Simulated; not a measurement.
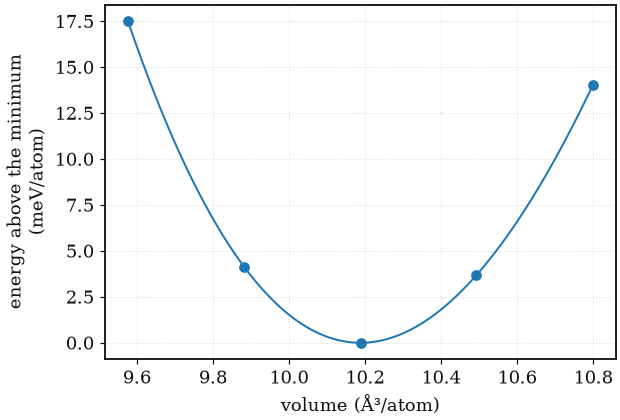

The plot gives the computed energy above the minimum against volume for NaCrO₂, space group R-3m (No. 166).

Starting cell:
```cif
data_structure
_symmetry_space_group_name_H-M 'P 1'
_symmetry_Int_Tables_number 1
_cell_length_a 5.5427
_cell_length_b 5.5427
_cell_length_c 5.5427
_cell_angle_alpha 31.284
_cell_angle_beta 31.284
_cell_angle_gamma 31.284
_cell_volume 40.75
loop_
_atom_site_label
_atom_site_type_symbol
_atom_site_fract_x
_atom_site_fract_y
_atom_site_fract_z
_atom_site_occupancy
Na1 Na 0.50000 0.50000 0.50000 1
Cr1 Cr 0.00000 0.00000 0.00000 1
O1 O 0.26757 0.26757 0.26757 1
O2 O 0.73243 0.73243 0.73243 1
```

Method: third-order Birch-Murnaghan fit to density functional energies at scaled volumes of the given relaxed cell, shape and atoms relaxed at each volume (as far as symmetry leaves them free); energies count from the fitted minimum; plane waves with PAW datasets, Γ-centred k mesh. Level: r2SCAN, collinear spin. The state reached is ferromagnetic.

```
       setting     value
   wave cutoff    500 eV
        k mesh     9×9×9
   occupations  Gaussian
smearing width   0.02 eV
```

Give the fitted equation-of-state parameters.

A third-order Birch–Murnaghan fit gives V0 = 10.19 Å³/atom, B0 = 136 GPa and B′ = 4.5.

Limits of the calculation: another magnetic order may lie lower; odd k mesh can miss points on the zone edge; state may not be the lowest.

Wall-clock times with 4 atoms in the input, where recorded: r2SCAN fixed-volume relaxation (4 runs), 93 to 98 s each; r2SCAN cell relaxation, 1.7 min. They ran on one thread of Arm Neoverse V1. Launch command: `dft run input.yaml --threads 1 --pin off --max-ram 2560MiB --backend cpu --events-out ev --progress --plain --runs-dir out`. This isn't a like-for-like benchmark. The hosts were shared, so the times are rough. The program was a development build.
